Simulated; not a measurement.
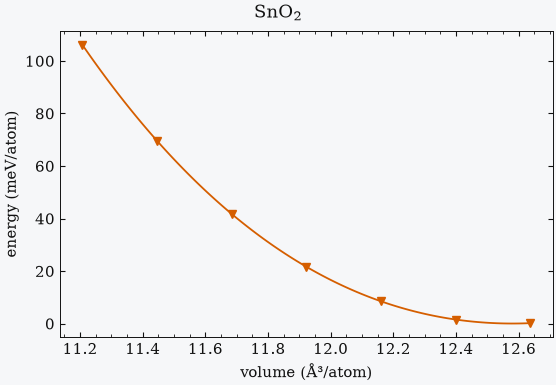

The picture above shows the energy against volume for SnO₂, space group P4_2/mnm (No. 136).

Cell as given: a = 4.738 Å, b = 4.738 Å, c = 3.187 Å, α = 90.00°, β = 90.00°, γ = 90.00°; 6 atoms.

How it was computed, with an electronic-structure code: plane-wave DFT, no spin polarisation; energies at scaled volumes of the given cell, shape and fractions fixed, counted from the fit's minimum, third-order Birch-Murnaghan fit. Level: PBE.

k mesh 6×6×8; occupations Fermi–Dirac; smearing width 0.05 eV; potentials PseudoDojo stringent; wave cutoff 1388 eV; density cutoff 5551 eV.

How stiff is the solid, and where is its volume at rest?

A third-order Birch–Murnaghan fit gives V0 = 12.58 Å³/atom, B0 = 182 GPa and B′ = 4.8.

Limits of the calculation: the atomic fractions, and in a volume scan the shape, are frozen while scaling, which makes layered, chain and framework solids too stiff.

The PBE equation of state behind this (6 atoms in its input) took 1.9 min of wall time on 2 threads of Arm Neoverse V2. The host was shared, and the program was a development build.
